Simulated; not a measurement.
K2PtCl6

```xyz
36
Lattice="9.7007 0.0000 0.0000 0.0000 9.7007 0.0000 0.0000 0.0000 9.7007" Properties=species:S:1:pos:R:3 pbc="T T T"
Pt    0.0000    0.0000    0.0000
Pt    4.8504    4.8504    0.0000
Pt    4.8504    0.0000    4.8504
Pt    0.0000    4.8504    4.8504
K     2.4252    2.4252    2.4252
K     7.2755    7.2755    2.4252
K     7.2755    2.4252    7.2755
K     2.4252    7.2755    7.2755
K     7.2755    2.4252    2.4252
K     2.4252    7.2755    2.4252
K     2.4252    2.4252    7.2755
K     7.2755    7.2755    7.2755
Cl    2.3243    0.0000    0.0000
Cl    7.1747    4.8504    0.0000
Cl    7.1747    0.0000    4.8504
Cl    2.3243    4.8504    4.8504
Cl    0.0000    2.3243    0.0000
Cl    4.8504    7.1747    0.0000
Cl    4.8504    2.3243    4.8504
Cl    0.0000    7.1747    4.8504
Cl    7.3764    0.0000    0.0000
Cl    2.5261    4.8504    0.0000
Cl    2.5261    0.0000    4.8504
Cl    7.3764    4.8504    4.8504
Cl    4.8504    2.5261    0.0000
Cl    0.0000    7.3764    0.0000
Cl    0.0000    2.5261    4.8504
Cl    4.8504    7.3764    4.8504
Cl    0.0000    0.0000    2.3243
Cl    4.8504    4.8504    2.3243
Cl    4.8504    0.0000    7.1747
Cl    0.0000    4.8504    7.1747
Cl    4.8504    0.0000    2.5261
Cl    0.0000    4.8504    2.5261
Cl    0.0000    0.0000    7.3764
Cl    4.8504    4.8504    7.3764
```

Space group Fm-3m.

The calculation used an electronic-structure code, DFT, PAW plane waves, r2SCAN.

Predict the electron localisation function between the atoms.

Pt–Cl (2.32 Å): the ELF peaks at about 0.80 in the valence shell of Cl, 0.8 Å from its nucleus, and is about 0.40 at the midpoint.
K–Cl (3.43 Å): the ELF is about 0.05 at the midpoint (a largely ionic contact).

What Bader charges does the calculation give?

Electrons move from Pt and K towards Cl. Bader charges: Pt +1.07, K +0.89 and Cl −0.47 e.

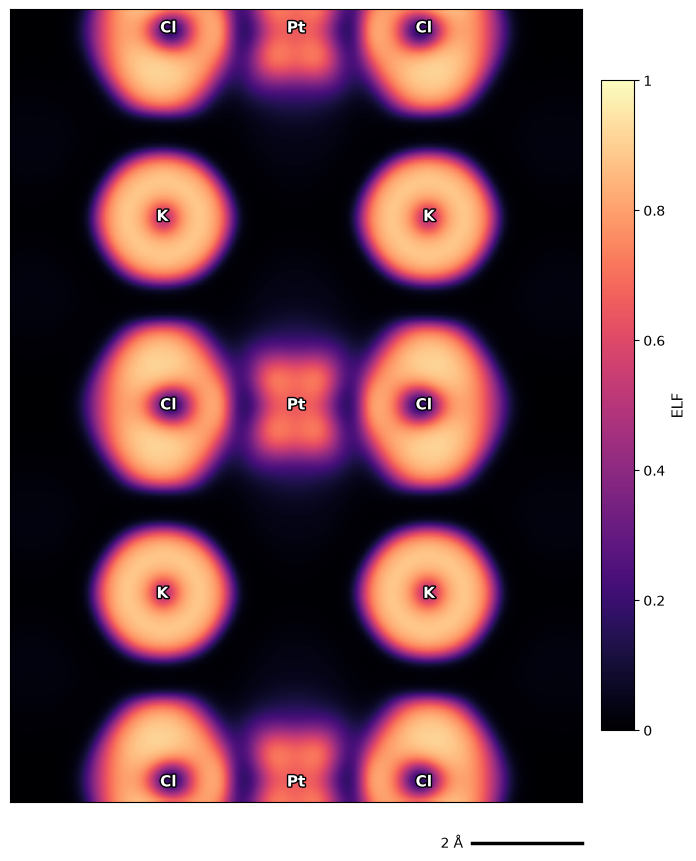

Computed electron localisation function on the (110) plane of the conventional cell. 

In a PAW calculation such maps are meaningful between the atoms, not at the nuclei.

Time and hardware: the run behind this (9 atoms in its input) took 1.9 min of wall time on one thread (processor not recorded). The program was a development build.
